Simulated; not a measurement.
MgO

```
Mg O
1.0
     4.19400    0.00000    0.00000
     0.00000    4.19400    0.00000
     0.00000    0.00000    4.19400
Mg O
4 4
Cartesian
  2.0970 0.0000 0.0000
  0.0000 2.0970 0.0000
  0.0000 0.0000 2.0970
  2.0970 2.0970 2.0970
  4.1938 0.0002 0.0000
  2.0968 2.0972 0.0000
  2.0968 0.0002 2.0970
  4.1938 2.0972 2.0970
```

Space group Fm-3m (the run itself found P1); a structure from a database of computed crystals, not necessarily the ambient phase; changed on purpose from its base cell (atoms moved at random by about 0.02 A); computed pressure about 9 GPa in this cell.

The calculation used an electronic-structure code, Kohn-Sham DFT of a periodic cell, BLYP, built-in PAW.

What will maps of the valence pseudo-density and electron localisation function show?

Answer. Mg–O (2.10 Å): ρ at the midpoint is about 0.34 e/Å³; the ELF peaks at about 0.85 in the valence shell of O, 0.6 Å from its nucleus, and is about 0.35 at the midpoint (an ionic contact with no shared pair).

Metal or insulator at this level of theory?

Answer. It is gapped, with a Kohn–Sham gap of 5.1 eV on the k-point mesh, an upper bound to the gap of this method.

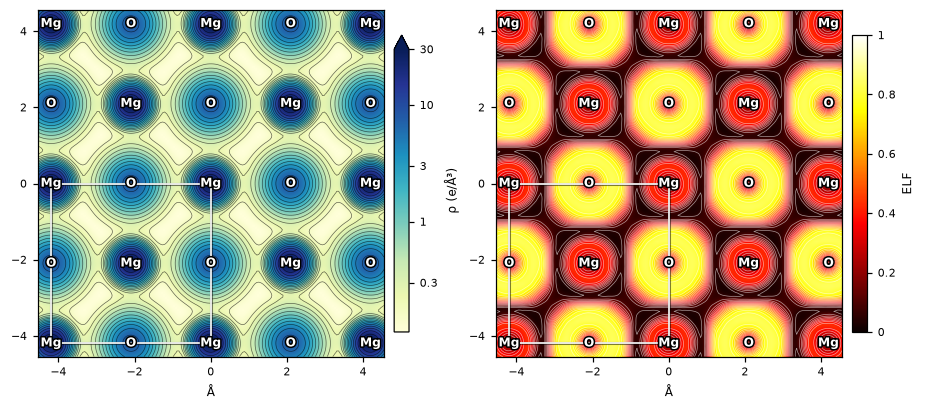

Computed valence pseudo-density and electron localisation function on the (010) plane of the conventional cell, in this order. 

Time and hardware: the BLYP relaxation behind this (2 atoms in its input) needed 19 s of wall time on one thread of Arm Neoverse V2, with a peak memory of 0.35 GiB. The command was `dft run input.yaml --threads 1 --pin off --max-ram 2560MiB --backend cpu --events-out ev --progress --plain --runs-dir out`. The host was shared with other jobs. The program was a development build.
